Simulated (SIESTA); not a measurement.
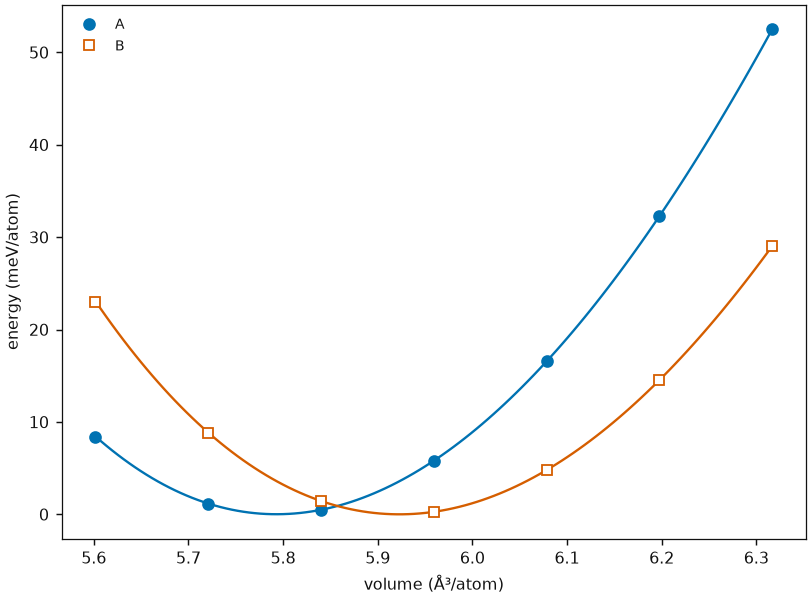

The figure compares two calculations of the energy against volume, each curve from its own zero. The first is for BN, space group F-43m (No. 216).

The cell holds 2 atoms.

How it was computed, with SIESTA 5.4.2: DFT in numerical atomic orbitals with pseudopotentials, no spin polarisation; energies at scaled volumes of the given cell, shape and fractions fixed, counted from the fit's minimum, third-order Birch-Murnaghan fit. Level: PBEsol.

```csv
setting,value
k mesh,13×13×13
occupations,Fermi–Dirac
smearing width,0.05 eV
potentials,"PseudoDojo 0.4 standard, converted to PSML, two zetas on semicore shells"
program settings,"basis DZP, mesh cutoff 800 Ry"
```

In the second, the level changes from PBEsol to LDA.

Question: Which of A and B is the second calculation, and what did the change do?

Answer: A. The equilibrium volume falls from 5.92 to 5.79 Å³/atom (−2.2 %) and the bulk modulus rises from 391 to 406 GPa (+3.8 %).

For both, limits of the calculation: mulliken charges of long orbitals.

V0 and the bulk modulus come from third-order Birch–Murnaghan fits.

Run times: 16 timed runs behind this (inputs of 2 atoms) took 66 s to 13 min of wall time each (median 97 s), on one thread of Arm Neoverse V2 or Intel Xeon Platinum 8488C (Sapphire Rapids). The hosts were shared, so the times are rough.
